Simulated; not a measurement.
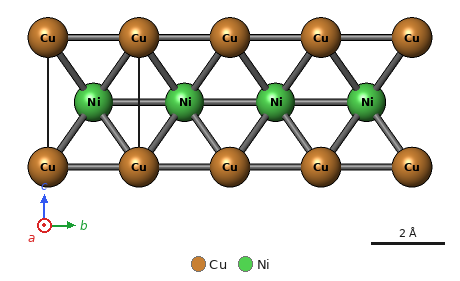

Starting structure of solid CuNi (a generated structure, set up in P4/mmm). Style: ball-and-stick. Shown: the cell of the calculation, repeated 1 × 4 × 1 with one cell outlined, along the a axis.

Case: Fe → Cu on all its sites, cell and atoms relaxed.

These are results of DFT PBE, scalar-relativistic, plane waves, PAW, not measurements.

The input:
```yaml
crystal:
  lattice:
    - [2.5140723451, 0.0, 0.0]
    - [0.0, 2.5140723451, 0.0]
    - [0.0, 0.0, 3.5801165353]
  atoms:
    - { symbol: Cu, position: [0.0, 0.0, 0.0] }
    - { symbol: Ni, position: [0.5, 0.5, 0.5], spin: 0.38 }
basis:
  ecutwfc: 420
kpoints:
  mp_grid: { grid: [16, 16, 12] }
hamiltonian:
  xc: pbe
scf:
  occupations: { method: gaussian, width: 0.1 }
output:
  forces: true
  stress: true
  eigenvalues: true
  populations: true
magnetization:
  spin_polarized: true
relax:
  adjacent_minimum: "off"
  f_tol: 0.01
  max_steps: 60
  cell: { stress_tol: 0.1 }
```

Question: Where does the relaxation end?

Answer: Over 3 accepted moves (4 points after the start) the energy falls by 0.3 meV per cell of the calculation. All forces vanish by symmetry, so only the cell relaxes. The pressure goes from 0.36 to 0.01 GPa. The SCF was repeated once at an unchanged geometry on a basis and grid sized afresh for the cell, which shifted the energy by less than 0.05 meV per cell of the calculation at most. The atoms keep their places relative to the cell (all moves are under 0.005 Å). The drawn cell changes as follows: a = b 2.514 → 2.508 Å (−0.2 %), c 3.580 → 3.604 Å (+0.7 %); the volume changes by +0.2 %. Among the contacts that change: Cu1–Cu1 2.514 → 2.508 Å, Ni2–Ni2 2.514 → 2.508 Å, Cu1–Ni2 2.523 → 2.528 Å. The space group stays P4/mmm (No. 123). The run took of the order of 2.9 core-minutes on a shared host.
